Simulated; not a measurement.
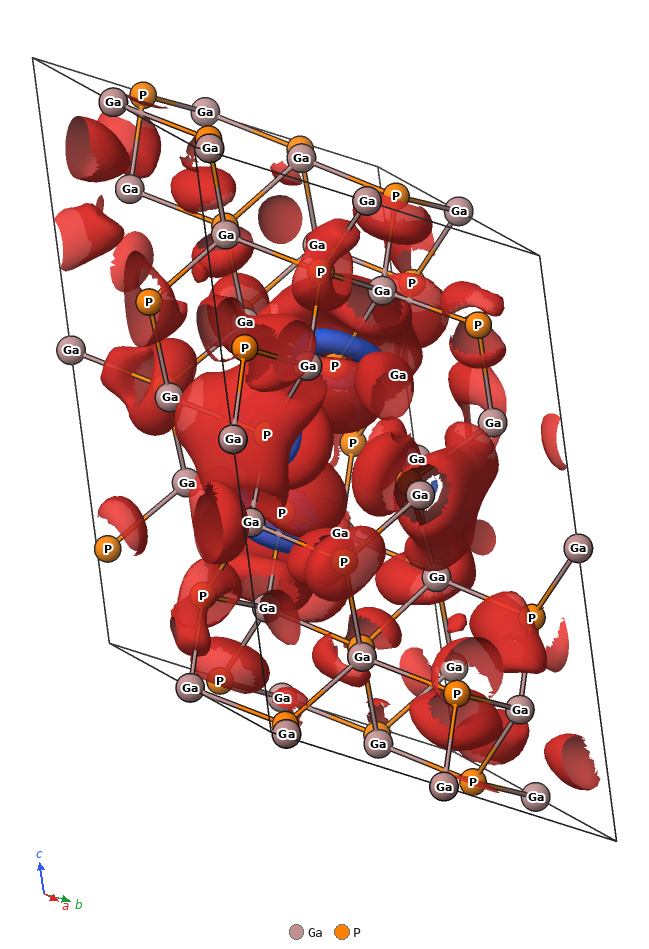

The picture shows: A gallium vacancy in GaP (48-site supercell, charge −2 at the neutral defect's positions). Change of density from the neutral defect, for each electron added, positive where density is gained: red surfaces at +0.002 and blue ones at −0.002 1/Å³, in the supercell (defect at the centre) seen slightly off an axis (the regions close to the nuclei are left out). Cores are masked to 0.8 Å (Ga) and 0.8 Å (P).

Host space group P6_3mc; k mesh 2×2×2, Gaussian smearing of 0.05 eV; spin-polarised; the charge is compensated by a uniform background, with no correction for the cell's size. The host cell comes from a database of computed structures, not from a measurement. Periodic copies of the defect are only 9.2 Å apart, so its states may overlap. The defect started at one place with small seeded moments; other sites and spin states weren't tried.

Computed with DFT PBE, scalar-relativistic, plane waves, PAW.

Core electrons are frozen (PAW), so the fields are smoothed inside the atomic spheres.

> Where does the charge come from or go?

The map is the change of the whole density, so it holds the host's screening as well as the carrier: about 10 % of it stands above the even share that like atoms far from the site hold, and about 20 % lies on the four atoms within 2.2 Å of the site, out of 47. The largest shares are on two P atoms 2.1 Å from the site (10 % together).
Shares are sums over atomic cells sized by the Bader volumes.
The moment goes from 1.3 to 0.0 μB; a value that isn't whole means levels partly filled under the smearing.
The neutral cell has no gap at its Fermi level: its highest electrons sit in a partly filled band, so moments needn't be whole; PBE's narrow gaps, its spreading of carriers and the small cell can add to this.

Run times: 2.7 min (charged defect), 9.7 s (perfect supercell) and 2.8 min (neutral defect), on 8 threads of Arm Neoverse V2, with other jobs on the host.
